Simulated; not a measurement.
## Single-point calculation of Cu (part 1 of 2)

- system: Cu (slab, 14 atoms in the cell)
- method: DFT PBEsol, scalar-relativistic, plane waves, PAW, no spin polarisation

The structure derives from an entry of the Crystallography Open Database. It belongs to a series of runs on one base structure; here: (2 1 0) slab cut from the bulk. Figures and captions count atoms from 1; the log counts them from 0 in places.

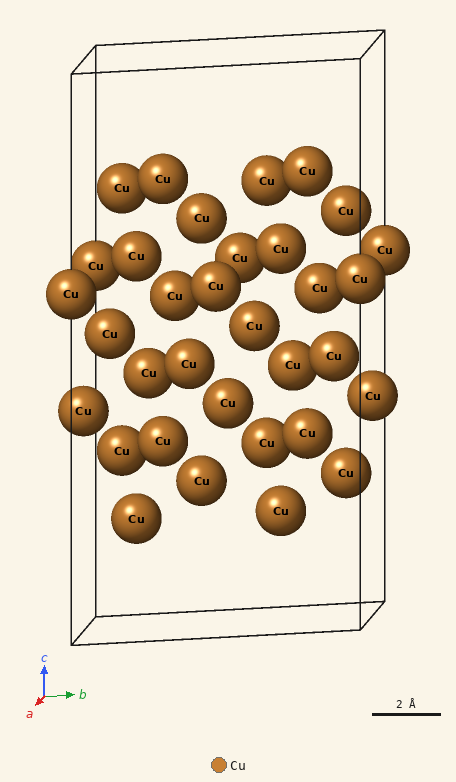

Figure 1. The structure as given in the input (spheres-only view of the 1 × 2 repeat of the cell, with the vacuum cut short, seen slightly off an axis).

**Input file**
```yaml
crystal:
  lattice:
    - [3.5633720178, 0.0, 0.0]
    - [-1.7816860089, 3.9839710305, 0.0]
    - [0.0, 0.0, 25.3583246792]
  atoms:
    - { symbol: Cu, position: [0.7, 0.4, 0.2957608633] }
    - { symbol: Cu, position: [0.4, 0.8, 0.327182269] }
    - { symbol: Cu, position: [0.1, 0.2, 0.3586036746] }
    - { symbol: Cu, position: [0.8, 0.6, 0.3900250803] }
    - { symbol: Cu, position: [0.5, 0.0, 0.4214464859] }
    - { symbol: Cu, position: [0.2, 0.4, 0.4528678915] }
    - { symbol: Cu, position: [0.9, 0.8, 0.4842892972] }
    - { symbol: Cu, position: [0.6, 0.2, 0.5157107028] }
    - { symbol: Cu, position: [0.3, 0.6, 0.5471321085] }
    - { symbol: Cu, position: [0.0, 0.0, 0.5785535141] }
    - { symbol: Cu, position: [0.7, 0.4, 0.6099749197] }
    - { symbol: Cu, position: [0.4, 0.8, 0.6413963254] }
    - { symbol: Cu, position: [0.1, 0.2, 0.672817731] }
    - { symbol: Cu, position: [0.8, 0.6, 0.7042391367] }
basis:
  ecutwfc: 420
kpoints:
  mp_grid: { grid: [11, 9, 1] }
hamiltonian:
  xc: pbesol
scf:
  occupations: { method: gaussian, width: 0.1 }
output:
  forces: true
  stress: true
  eigenvalues: true
  write_density: true
  write_potential: true
  elf: true
  volumetric_format: npy
efield:
  axis: 3
  dipole_correction: true
  ramp_width: 0.04
```

Run as:
```bash
dft run input.yaml --threads 4 --pin off --max-ram 10240MiB --backend cpu --events-out ev --progress --plain --runs-dir out
```

**What the program printed**
```
Warning: crystal.symmetry: narrowed to the stabiliser of the k-point mesh — unitary ops 2 → 1; excluded 1 operation that carries a point of the 11×9×1 mesh (shift [0, 0, 0]) off the mesh (the run samples exactly the mesh kpoints.mp_grid names, as under crystal.symmetry.detect: false, and its converged state has the mesh's symmetry, not the crystal's; ε∞, the Born charges and the force constants of a linear response (`dielectric:` by the response, `phonons.method: dfpt`) are averaged over those of the crystal's operations that the state keeps within a tolerance, where `mesh_tensors`, `unaveraged_element` or `gamma_mean_max_change_ev_ang2` stands beside them; a row that `dielectric.field_direction` solves alone is averaged likewise, with nothing beside; a Γ-centred mesh of equal divisions is mapped onto itself by every operation and keeps the whole group, as does a half-shifted one under kpoints.further_shifts: images)
Engine: dft, x86_64-unknown-linux-gnu
Pseudopotentials: kind: paw
Pseudopotential: Cu, paw, valence charge 19, recommended cutoff 420 eV (normal), Cu.paw
Functional definition: PBEsol
  exchange = pbesol_x
  correlation = pbesol_c
Crystal: 14 atoms, lattice volume = 359.996 Å³
Basis set: ecut = 420 eV, 6985 PW (Γ), exchange–correlation on 48×60×360 points (8 copies of the dense FFT grid, shifted against one another)
Bands: 160, of which v1, the nominal top of the filled ones, is band 133 counted from 1 (132 counted from 0)
Symmetry: 1 space group operations
k-points: 50 of 99 (time reversal used)
Non-local potential: Cu, projectors of the file, l = 0: 3, l = 1: 2, l = 2: 3, l = 3: 1
PAW form: soft (Blöchl's): semilocal exchange-correlation on the pseudo side does not see the compensation charge
PAW frozen core: Cu, regenerated for the run's functional, and the local potential with it (the file was generated under x = pbe(κ = 0.804, μ = 0.2195149727645171), c = pbe(β = 0.06672455060314922))
PAW one-centre angular grid: Cu, 590 points (default); XC on 64 Gauss nodes
Initial density: superposition of atomic densities (neutral atoms: chi_scale 0, normalization atom), corrected by the library's trained network
Initial wavefunctions: pseudopotential atomic-orbital guess
Functional: x = pbesol(κ = 0.804, μ = 0.12345679012345678), c = pbesol(β = 0.046)
SCF iter   1: F=—  HF=-92239.219605 eV  |F-HF|=—  |Δ(HF+E_count)|=         —  Δρ=1.41e-2  dr2=6.19e-1  ethr=1.77e-3  p=0.000 e·Å  D=4.64e-13 V/Å  ΔV_dip=-0.00 eV  dr2_dipole=4.88e-8  V_vac-E_F(+/−)=4.14/4.14 eV  ⟨swp⟩=6.1  Hψ=31158  notcnv=0  defer=527
efield: sawtooth ramp at fractional position 0.9800 (placed from the atoms, in the widest stretch of the axis that holds none; the zero of the levels goes with the place), width 0.0400; the density the first Hamiltonian is built on has a dipole p = 0.000 e·Å; the dipole correction subtracts the counter field D = 4.64e-13 V/Å, which shifts the + side's vacuum level by -0.00 eV against the − side's; the planar-averaged density in the ramp window peaks in size at 4.9e-6 e/Å³
preconditioner: auto → LDOS  [metal: Δε(μ)=0.013 eV  Ē_g=8.542 eV  σ=0.100 eV  W_gap=0.08  n_scr=106 (ndim 8)  ℏωp=24.3 eV  f_vac=0.516  D(μ)=5.04/eV (n_scr^D=14)  β→1.0]
SCF iter   2: F=—  HF=-92239.971245 eV  |F-HF|=—  |Δ(HF+E_count)|=   7.52e-1  Δρ=4.00e-2  dr2=3.09e0  ethr=2.33e-4  p=-0.000 e·Å  D=-3.95e-6 V/Å  ΔV_dip=0.00 eV  dr2_dipole=2.73e-8  V_vac-E_F(+/−)=4.48/4.48 eV  ⟨swp⟩=2.9  Hψ=17651  notcnv=0  defer=994  recentre
SCF iter   3: F=—  HF=-92239.143888 eV  |F-HF|=—  |Δ(HF+E_count)|=   8.27e-1  Δρ=3.16e-3  dr2=3.96e-2  ethr=2.33e-4  p=-0.000 e·Å  D=-2.07e-6 V/Å  ΔV_dip=0.00 eV  dr2_dipole=1.27e-8  V_vac-E_F(+/−)=4.26/4.26 eV  ⟨swp⟩=2.5  Hψ=15719  notcnv=0  defer=980
SCF iter   4: F=—  HF=-92239.137922 eV  |F-HF|=—  |Δ(HF+E_count)|=   5.97e-3  Δρ=1.08e-3  dr2=3.25e-3  ethr=1.49e-5  p=-0.000 e·Å  D=-3.66e-8 V/Å  ΔV_dip=0.00 eV  dr2_dipole=1.76e-9  V_vac-E_F(+/−)=4.30/4.30 eV  ⟨swp⟩=2.4  Hψ=11539  notcnv=0  defer=980
SCF iter   5: F=—  HF=-92239.137486 eV  |F-HF|=—  |Δ(HF+E_count)|=   4.36e-4  Δρ=3.58e-4  dr2=2.43e-4  ethr=1.22e-6  p=-0.000 e·Å  D=-4.04e-7 V/Å  ΔV_dip=0.00 eV  dr2_dipole=1.54e-9  V_vac-E_F(+/−)=4.30/4.30 eV  ⟨swp⟩=2.0  Hψ=10885  notcnv=0  defer=980
SCF iter   6: F=—  HF=-92239.137603 eV  |F-HF|=—  |Δ(HF+E_count)|=   1.17e-4  Δρ=1.18e-4  dr2=3.39e-5  ethr=9.12e-8  p=-0.000 e·Å  D=-2.30e-7 V/Å  ΔV_dip=0.00 eV  dr2_dipole=2.82e-10  V_vac-E_F(+/−)=4.30/4.30 eV  ⟨swp⟩=3.6  Hψ=15896  notcnv=0  defer=980
SCF iter   7: F=—  HF=-92239.137601 eV  |F-HF|=—  |Δ(HF+E_count)|=   1.83e-6  Δρ=5.37e-5  dr2=6.94e-6  ethr=1.27e-8  p=-0.000 e·Å  D=-9.22e-8 V/Å  ΔV_dip=0.00 eV  dr2_dipole=1.09e-10  V_vac-E_F(+/−)=4.30/4.30 eV  ⟨swp⟩=2.0  Hψ=10753  notcnv=0  defer=980
SCF iter   8: F=—  HF=-92239.137607 eV  |F-HF|=—  |Δ(HF+E_count)|=   5.73e-6  Δρ=1.45e-5  dr2=6.65e-7  ethr=2.61e-9  p=-0.000 e·Å  D=-4.61e-8 V/Å  ΔV_dip=0.00 eV  dr2_dipole=1.88e-11  V_vac-E_F(+/−)=4.30/4.30 eV  ⟨swp⟩=2.0  Hψ=10838  notcnv=0  defer=980
SCF iter   9: F=—  HF=-92239.137608 eV  |F-HF|=—  |Δ(HF+E_count)|=   9.86e-7  Δρ=7.06e-6  dr2=1.17e-7  ethr=3.76e-11  p=0.000 e·Å  D=1.97e-8 V/Å  ΔV_dip=-0.00 eV  dr2_dipole=2.45e-12  V_vac-E_F(+/−)=4.30/4.30 eV  ⟨swp⟩=22.2  Hψ=74974  notcnv=0
SCF iter  10: F=-92239.137608 eV  HF=-92239.137608 eV  |F-HF|=1.16e-8  |Δ(HF+E_count)|=   1.13e-7  Δρ=5.37e-6  dr2=6.53e-8  ethr=3.76e-11  p=-0.000 e·Å  D=-1.55e-8 V/Å  ΔV_dip=0.00 eV  dr2_dipole=5.27e-13  V_vac-E_F(+/−)=4.30/4.30 eV  ⟨swp⟩=12.2  Hψ=57491  notcnv=0
SCF 1 converged in 10 iterations: F = -92239.137608 eV  dr2 = 6.53e-8
  greatest PAW one-centre occupation: 1.000 electrons in one spin orbital (limit 2), on the Cu atom at site 0 (counted from 0), in its partial waves of l = 0
```

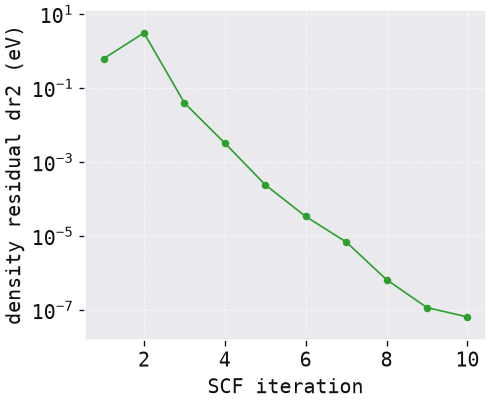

Figure 2. Convergence of the self-consistent field: density residual dr2 against the SCF iteration. The residual comes down, with one marked jump up, by a factor of about 5, at step 2.

```
WARN: The output density's exchange-correlation potential varies sharply where the density is thin. Do not read a vacuum level from v_tot or v_xc, or from such a field of the output density. On a cell that repeats whose density bears no net charge and no dipole along the vacuum's axis use v_es (v_loc + v_h of the components); under efield.dipole_correction with no amplitude use v_es + v_field, which holds any external_charges[].barrier, or the levels of the report's work_function block, which leave it out; under a non-zero efield.amplitude the vacuum is tilted and has no level; on a cell that repeats and bears such a dipole with no correction it is tilted too, and efield.dipole_correction with no amplitude gives each side of its ramp a level where efield: is served; in a cell that repeats whose density bears a net charge (total_charge, or a fill off its count) it is curved and has none; of a slab under crystal.periodic whose density bears no net charge use v_es, which has a level on each side, short of where the two are joined; of another it falls or rises all the way out and has none; of a slab beside external_charges read slab_vacuum_level instead, which it has where they leave it neutral. The grid or the basis barely resolves most such structure, and the values can differ between equally converged runs; as a rule a tighter scf.convergence.dr2_threshold does not remove it. Where the density itself ripples (under the LDA too) a higher basis.ecutwfc lessens it. The files hold the spikes' plane waves up to the density's cutoff. Files: v_tot_of_output_density and the like, and their columns of v_z.tsv (output.write_potential); v_xc_of_output_density and the like, and their columns of v_comp_z.tsv (output.write_potential_components). Measured: with its Gaussian average of σ = 0.25 Å subtracted twice, the exchange-correlation potential is over 0.1 eV at 420 of the grid points where the equally averaged density (valence and model cores) is under 1e-3 e/Å³, and 0.310 eV at the most among them, at an averaged density of 2.0e-8 e/Å³. The input density's (outcome.potential() and, of a run that writes arrays, v_tot and v_xc) is over 0.1 eV, so measured, at 146 points of its own thin density, 0.160 eV at the most. See output.write_potential in the manual, Limitations
SCF converged after 10 iterations
Free energy (F): -92239.137608 eV
Harris-Foulkes:  -92239.137608 eV  (|F-HF|=1.16e-8)
Internal energy: -92239.111967 eV  (E = F + TS)
E sigma→0 (E₀):  -92239.124787 eV
Entropy (-TS):   -0.025641 eV (-1.832 meV/atom)
Fermi energy:    5.337481 eV
Dipole field:    D = 0.000001 V/Å  (p = 0.000001 e·Å, saw-weighted, corrected)
Work function:   Φ+ = 4.2960 eV   Φ− = 4.2960 eV
Levels:          The Fermi level and band energies are counted from a zero that moves with the ramp; work functions are not
--- Per-component energies (eV) ---
  E_band       = -8040.708975
  E_kinetic    = 4203.546558
  E_local      = -654299.854637  (includes V_loc(G=0)·N_el)
  E_nonlocal   = 5496.515181
  E_hartree    = 322242.058640
  E_xc         = -1241.705868
  E_vxc        = -1609.169103  (∫ρ·V_xc dr)
  E_paw        = -22781.650188  (= ΣΔE_a)
  E_vpaw       = -6315.968415  (= ΣTr[D̂ρ^β])
  E_aug_tail   = 0.003225  (compensation charges beyond the density's cutoff)
  E_efield     = 0.000000  (sawtooth field / dipole correction)
  E_vefield    = 0.000000  (∫n·V_field dr)
  E_ewald      = 254139.088292
  E_core_change = 2.886831  (= ΣΔE_core)
  E_smearing   = -0.025641  (= −TS)
  E_closure    = -0.000000  (closes the sum)
  Σ components = -92239.137608   (vs F -92239.137608, Δ=0.00e0)
--- Forces (eV/Å), atoms counted from 1 ---
  atom   1  Cu     0.00387128     0.02846895     0.68079206
  atom   2  Cu    -0.00290556    -0.02574867    -0.05813142
  atom   3  Cu    -0.00726766     0.00185775    -0.45118113
  atom   4  Cu     0.00890535     0.02872901    -0.22627322
  atom   5  Cu     0.00003226     0.00436399     0.08025295
  atom   6  Cu    -0.00622407    -0.00688830     0.01863242
  atom   7  Cu    -0.00189142    -0.01749680    -0.05393622
  atom   8  Cu     0.00189144     0.01749678     0.05393618
  atom   9  Cu     0.00622405     0.00688828    -0.01863257
  atom  10  Cu    -0.00003227    -0.00436397    -0.08025290
  atom  11  Cu    -0.00890533    -0.02872897     0.22627321
  atom  12  Cu     0.00726764    -0.00185779     0.45118099
  atom  13  Cu     0.00290558     0.02574858     0.05813186
  atom  14  Cu    -0.00387129    -0.02846895    -0.68079181
  max |Σ_I F_I| component: 4.15e-7 eV/Å
--- Stress (GPa, compression-positive) ---
       -2.255056       0.063685       0.001814
        0.063685      -1.740257      -0.102271
        0.001814      -0.102271      -1.052846
  P = ⅓ Tr σ = -1.6827 GPa (-16.827 kbar)
--- Band table (eV; the first three rows and the last of 50) ---
```

Cost: the PBEsol single point behind this (14 atoms in its input) took 76 s (wall time) on 4 threads of Intel Xeon 6975P-C (Granite Rapids), with a peak memory of 2.6 GiB. The host was shared, so the time is rough. The program was a development build.
